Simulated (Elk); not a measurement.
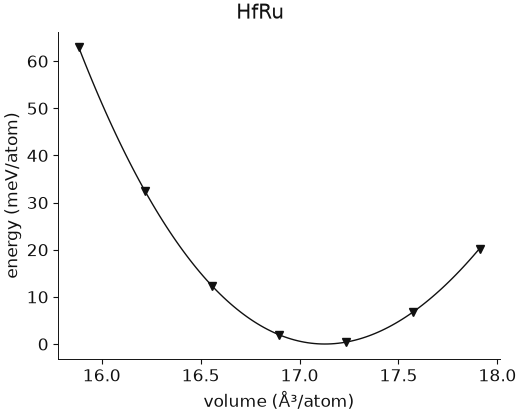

Plotted: energy against volume for HfRu, space group Pm-3m (No. 221).

The given structure:
```yaml
crystal:
  lattice:
    - [3.23300, 0.00000, 0.00000]
    - [0.00000, 3.23300, 0.00000]
    - [0.00000, 0.00000, 3.23300]
  atoms:
    - { symbol: Hf, position: [0.00000, 0.00000, 0.00000] }
    - { symbol: Ru, position: [0.50000, 0.50000, 0.50000] }
```

Method: all-electron LAPW DFT, no spin polarisation; energies at scaled volumes of the given cell, shape and fractions fixed, counted from the fit's minimum, third-order Birch-Murnaghan fit (Elk 11.2.3 (patched build)). Level: PBE.

k mesh 8×8×8; occupations Fermi–Dirac; smearing width 0.05 eV; potentials APW+lo converged; program settings rgkmax 10.

This calculation gives: equilibrium volume 17.13 Å³/atom and bulk modulus 196 GPa.

Now Ru is replaced by Pd on all its sites, which gives HfPd in the same structure. Predict the effect.

The equilibrium volume rises from 17.13 to 18.50 Å³/atom (+8.0 %) and the bulk modulus falls from 196 to 152 GPa (−22 %).

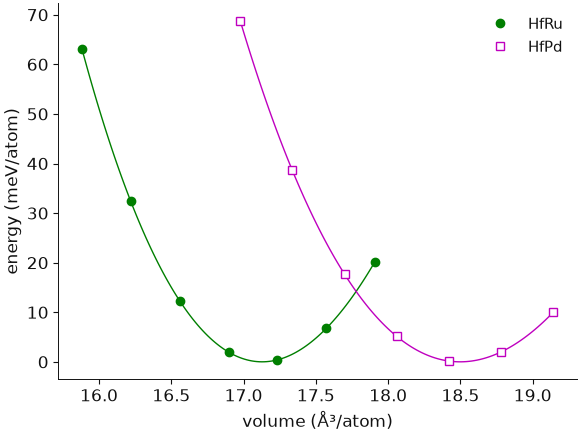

The two results together.

V0 and the bulk modulus come from third-order Birch–Murnaghan fits.

Wall times with 2 atoms in the input: PBE equation of state, 2 min on 4 threads of Intel Xeon 6975P-C (Granite Rapids); PBE single point, 3.3 min on 4 threads of Arm Neoverse V1. Launch command: `OMP_NUM_THREADS=4 elk`. The times give a sense of scale, and aren't a controlled comparison. The hosts were shared, so the times are rough.
